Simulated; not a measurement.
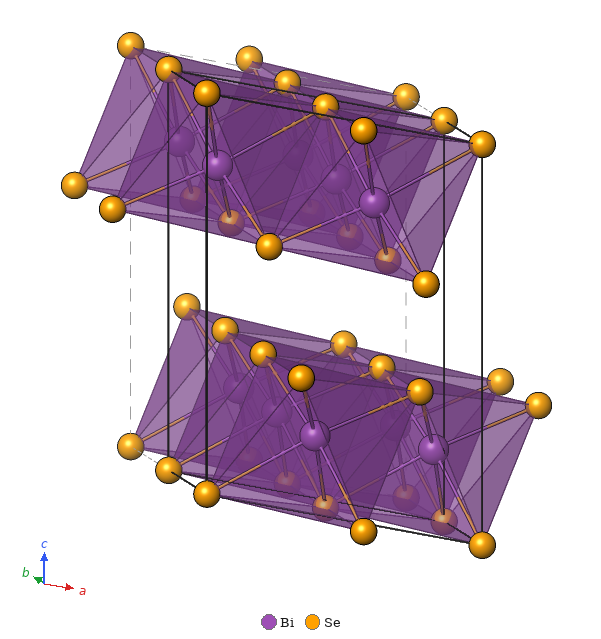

We look at a polyhedral model of the crystal slightly off an axis. The solid frame is a single conventional unit cell within a 1×2×1 block. Some atoms of the next cells are drawn as well.

Bi2Se3, space group C2/m (No. 12), a = 7.23 Å, b = 4.19 Å, c = 10.13 Å, α = 90.00°, β = 102.21°, γ = 90.00°.

Method used: DFT PBE, scalar-relativistic, plane waves, PAW. It ran with wavefunction cutoff 420 eV, k-points about 0.29 Å⁻¹ apart, Gaussian smearing of 0.02 eV, no spin polarisation.

**Predict the gap.**

A semiconductor at this level, with a gap of 0.40 eV on the k-mesh (the true edges may lie between mesh points, so the gap can be somewhat smaller).

The starting point was a structure listed in the Materials Project. Later steps of the study changed the cell or its atoms. The atoms were relaxed in a fixed cell with DFT PBE, scalar-relativistic, plane waves, PAW.

Cost: the PBE relaxation behind this (5 atoms in its input) took 2.2 min on one thread of Arm Neoverse V2, with a peak memory of 0.63 GiB. The host was shared, so the time is rough. The program was a development build.
